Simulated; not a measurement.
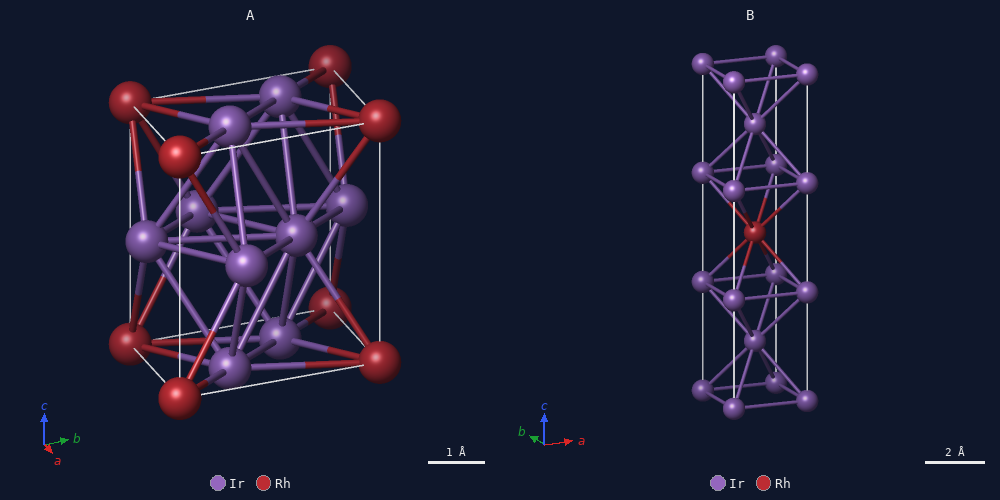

Two structures of Ir₅Rh, each relaxed to rest (conventional cells in solid outline, small ones repeated, not to one scale). Method: DFT PBE, scalar-relativistic, plane waves, PAW, without spin polarisation.

> Characterise the two forms.

A: 6 atoms a cell on a primitive hexagonal lattice, P-62m. B: 6 atoms a cell on a primitive tetragonal lattice, P4/mmm.

> Which structure is more stable?

B is lower, by 60 meV/atom at this level of theory (energies at zero smearing). Volumes: A 14.5, B 14.4 Å³/atom.

Time and hardware: of two timed runs behind this (PBE cell relaxation), the shorter needed 93 s of wall time and the longer 3.7 min, on 1 to 2 threads of Intel Xeon Platinum 8488C (Sapphire Rapids) or Intel Xeon at 2.5 GHz (Skylake/Cascade Lake). Shared hosts; development build.
